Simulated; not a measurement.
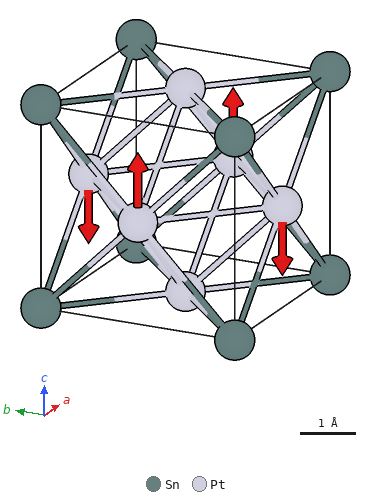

The lowest optical mode of solid SnPt3, space group Pm-3m (No. 221), at the zone centre. The red arrows are the displacements of the atoms (eigenvector over the root of the mass), of arbitrary overall length and sign. A ball-and-stick model of the cell of the calculation, seen from a free direction.

The calculation used DFT LDA, scalar-relativistic, plane waves, PAW.

The input:
```yaml
crystal:
  lattice:
    - [3.9803788617, 0.0, 0.0]
    - [0.0, 3.9803788617, 0.0]
    - [0.0, 0.0, 3.9803788617]
  atoms:
    - { symbol: Sn, position: [0.0, 0.0, 0.0] }
    - { symbol: Pt, position: [0.0, 0.5, 0.5] }
    - { symbol: Pt, position: [0.5, 0.0, 0.5] }
    - { symbol: Pt, position: [0.5, 0.5, 0.0] }
basis:
  ecutwfc: 420
kpoints:
  mp_grid: { grid: [10, 10, 10] }
hamiltonian:
  xc: lda
scf:
  occupations: { method: fermi_dirac, width: 0.15 }
output:
  eigenvalues: true
phonons:
  method: dfpt
  eigenvectors: true
```

Run as
```bash
dft run input.yaml --threads 1 --pin off --max-ram 3072MiB --backend cpu --events-out ev --progress --plain --runs-dir out
```

The frequencies depend somewhat on the k-mesh and the smearing.

Is the structure stable against all modes at this point?

Yes: this softest mode has a real frequency, and so have all others here. That speaks for this wave vector alone: the rest of the zone wasn't checked in this run. This is the T₂u mode (triply degenerate; one member of the set is drawn) at 92 cm⁻¹, the lowest optical level, silent by symmetry (neither infrared- nor Raman-active). The Sn atoms stay at rest; all motion is along c; atoms of one kind move against one another, with no net shift of their sublattice.

Timing: a run of the LDA phonon calculation behind this took 2.9 min of wall time on one thread of Intel Xeon Platinum 8259CL (Skylake/Cascade Lake), with a peak memory of 1.8 GiB. The host was shared with other jobs. The program was a development build.
